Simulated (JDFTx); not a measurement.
**A series of single points on Pt**

System: Pt (1 atom in the cell).
Method: Kohn-Sham DFT of a periodic cell, PBEsol, PseudoDojo-SR-PBEsol-0.4.1-standard, no spin polarisation (JDFTx 1.7.0 (patched build)).

The 7 runs differ only in the geometry, by an even scaling of the cell at fixed fractional positions. The structure derives from an entry of the Crystallography Open Database.

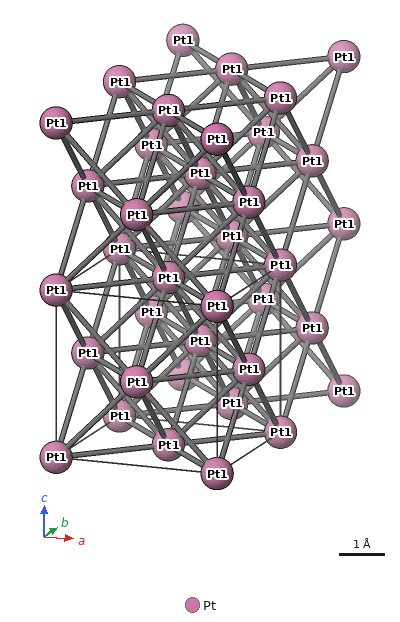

Figure 1. The structure of run 4 (ball-and-stick view of the cell 4 times as large as that of the calculation, set on its symmetry axes, repeated 1 × 2 × 2, seen slightly off an axis; atoms are numbered from 1 in the order of the input). An atom can appear more than once, as a periodic image.

### Input of run 4
```
lattice Face-Centered Cubic 7.4111279156
coords-type Lattice
ion Pt     0.0000000000     0.0000000000     0.0000000000 1

ion-species pseudo/Pt.upf
elec-cutoff 42
elec-ex-corr gga-PBEsol
kpoint-folding 12 12 12
elec-smearing Fermi 0.0018374661
elec-n-bands 15
electronic-SCF nIterations 100 energyDiffThreshold 1e-09
electronic-minimize nIterations 30 energyDiffThreshold 1e-7
forces-output-coords Cartesian

dump-name run.$VAR
dump End Ecomponents EigStats BandEigs Kpoints Forces Stress
```

Command:
```bash
jdftx -c 1 -i Pt.in -o Pt.out
```

Lattice vectors (Å) and fractional positions of run 4:
```
   0.000000    1.960900    1.960900
   1.960900    0.000000    1.960900
   1.960900    1.960900    0.000000
Pt  0.000000  0.000000  0.000000
```

Run 5 has the same physical settings and fractional positions; its lattice vectors (Å) are:
```
   0.000000    1.973886    1.973886
   1.973886    0.000000    1.973886
   1.973886    1.973886    0.000000
```

### Results, with one run withheld

```tsv
run	volume per atom (Å³)	free energy per atom, from the lowest run given (meV)	pressure (GPa)
1	14.175	47.75	19.31
2	14.477	18.73	11.59
3	14.778	3.36	4.80
4	15.080	0.00	−1.20
5	15.381	?	?
6	15.683	23.83	−11.12
7	15.985	48.63	−15.22
```

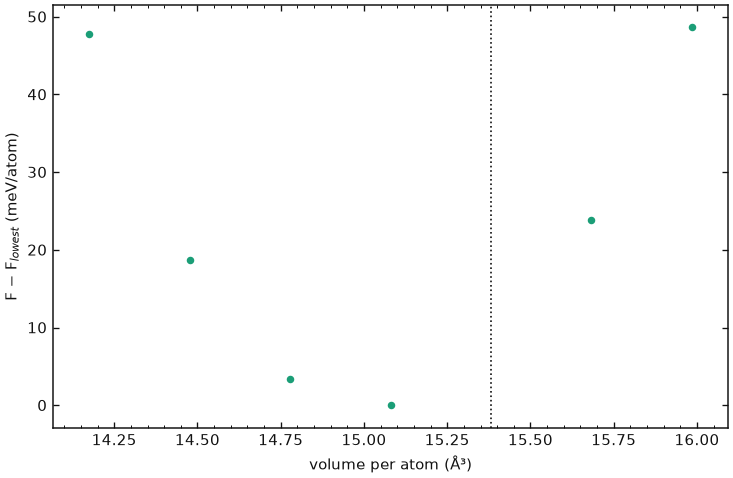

Figure 2. Free energy per atom of the runs given; the dotted line marks run 5.

What should run 5 give?

A cubic polynomial in V^(−2/3) (the Birch–Murnaghan form), fitted to the 6 runs given, misses them by at most 0.02 meV per atom. With x = V^(−2/3) − 0.16436 Å⁻², it reads F = −0.20287 + 187.6 x + 1.123e+06 x² + 4.4464e+06 x³ (meV per atom). At run 5 it gives 7.23 meV per atom, and the run itself gives 7.24. The slope of the fit gives a pressure −dF/dV of −6.42 GPa there, and the run prints −6.46 GPa. The fit has its minimum at 15.019 Å³ per atom, where V d²F/dV² gives 287 GPa: the bulk modulus at this level, since symmetry fixes the shape and the positions.

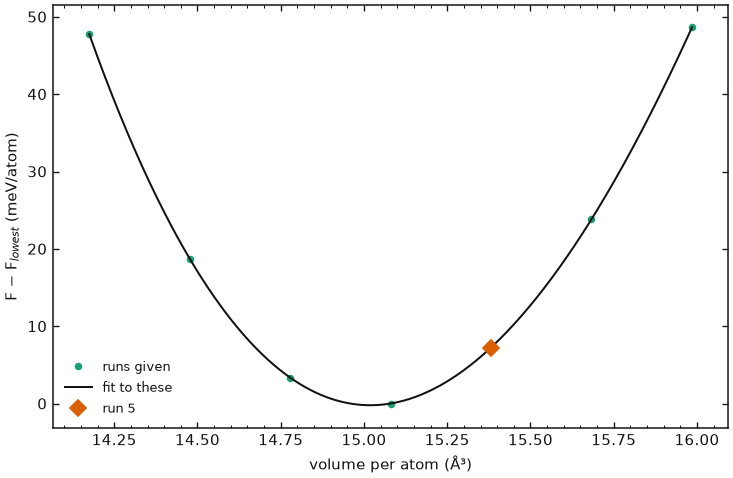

Figure 3. The fit and the withheld run.

### Some lines of the output (run 5)
```
[...]
unit cell volume = 103.799
     Etot =     -121.2458783143497101
        F =     -121.2464620459984843
	HOMO-LUMO gap: +0.000238
	Optical gap  : +0.004404 at state 39 ( [ +0.000000 +0.416667 +0.416667 ] spin 0 )
```

Notes: Spin–orbit coupling is left out, which matters for Pt.

Time and hardware: 7 timed runs behind this (PBEsol equation of state) took 17 to 19 s of wall time each (median 18 s), on one thread of Intel Xeon 6975P-C (Granite Rapids). The hosts were shared with other jobs.
